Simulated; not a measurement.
GdN

Input file:

```
crystal:
  lattice:
    - [0.0, 2.4995, 2.4995]
    - [2.4995, 0.0, 2.4995]
    - [4.999, 4.999, 0.0]
  atoms:
    - { symbol: Gd, position: [0.0, 0.0, 0.0], spin: 7.0 }
    - { symbol: Gd, position: [0.0, 0.0, 0.5], spin: -7.0 }
    - { symbol: "N", position: [0.5, 0.5, 0.25] }
    - { symbol: "N", position: [0.5, 0.5, 0.75] }
magnetization:
  spin_polarized: true
hamiltonian:
  xc: pbe
  pseudopotentials: { kind: paw }
basis:
  ecutwfc: 420
kpoints:
  mp_grid: { grid: [7, 7, 4] }
scf:
  occupations: { method: gaussian, width: 0.03 }
  lower_state_search: "off"
output:
  forces: true
  stress: true
  write_density: true
  write_potential: true
  elf: true
  volumetric_format: npy
```

Command:

```sh
dft run input.yaml --threads 2 --pin off --max-ram 5120MiB --backend cpu --events-out ev --progress --plain --runs-dir out
```

Below, planes, directions and counts refer to the cell of the magnetic structure (a = 3.53 Å, b = 3.53 Å, c = 17.32 Å, α = 90.00°, β = 90.00°, γ = 120.00°).

Space group Fm-3m; spin-polarised.

Level of theory: DFT, PBE, PAW, plane waves, scalar-relativistic.

Core electrons are frozen (PAW), and the valence fields are smoothed inside the atomic spheres.

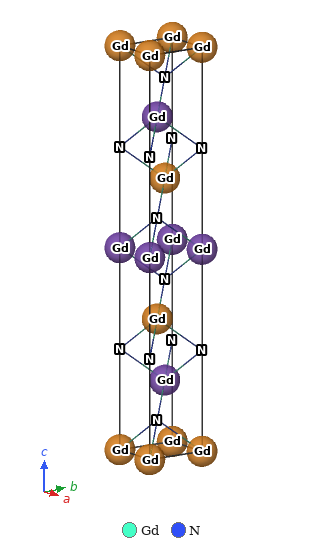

Figure 1. Isosurfaces of the spin density at +1.5 (orange) and −1.5 e/Å³ (purple), seen slightly off an axis. Sticks mark near contacts.

Question: Where is the spin, and how is it ordered?

Answer: The largest spin moments sit on Gd: +6.8 μB (×3) and −6.8 μB (×3) in one cell of 12 atoms: antiferromagnetic in this solution, which needn't be the ground state, with some nearest magnetic neighbours parallel and some opposed. The cell of the calculation (4 atoms) carries 0.0 μB of net spin moment.

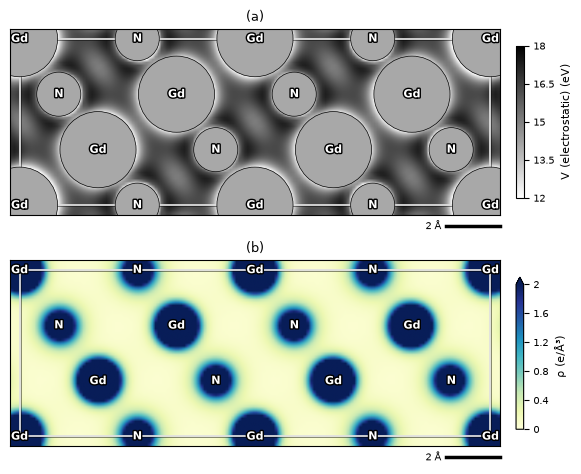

Figure 2. (a) electrostatic potential energy of an electron; (b) valence pseudo-density on the (110) plane of the cell of the magnetic structure. Grey discs cover the atomic cores in the potential map.

Question: Describe what can be read from this map.

Answer: The section cuts through Gd and N sites. Gd–N (2.50 Å): the density is about 0.35 e/Å³ at the midpoint. Between the atoms the lowest density in this plane is 0.06 e/Å³. Outside the cores the potential energy rises away from the atoms and is highest about 1.2 Å from the nearest atoms; its zero is arbitrary.

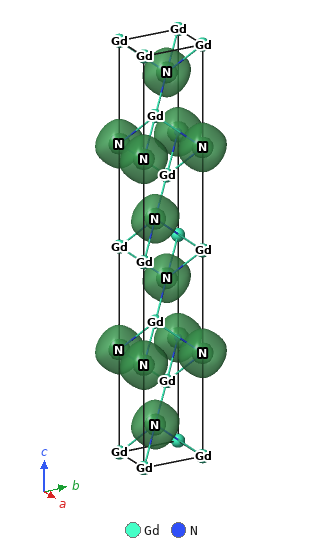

Figure 3. Isosurface of the ELF at 0.7 (green), seen slightly off an axis. Only the valence region is drawn (cores and ρ < 0.01 e/Å³ removed). Sticks mark near contacts.

Question: Where are the electrons localised?

Answer: The ELF exceeds this value in six regions wrapped around N (the valence shell of each), counted in one cell of 12 atoms. Any copies at cell faces, edges or corners count once. Along the contacts the grid gives the following. Gd–N (2.50 Å): the ELF peaks at about 0.80 in the valence shell of N, 0.7 Å from its nucleus, and drops to about 0.15 between the two atoms: no localised pair shows between them.

Question: Does the calculation give a band gap?

Answer: It is gapped, with a Kohn–Sham gap of 0.30 eV at the computed k-points (the band edges may lie off the mesh, which would make the gap smaller).

The run behind this (4 atoms in its input) took 11 s (wall time) on 2 threads of AMD EPYC 7R43 (Zen 3), with a peak memory of 0.52 GiB. The host was shared, so the time is rough. The program was a development build.
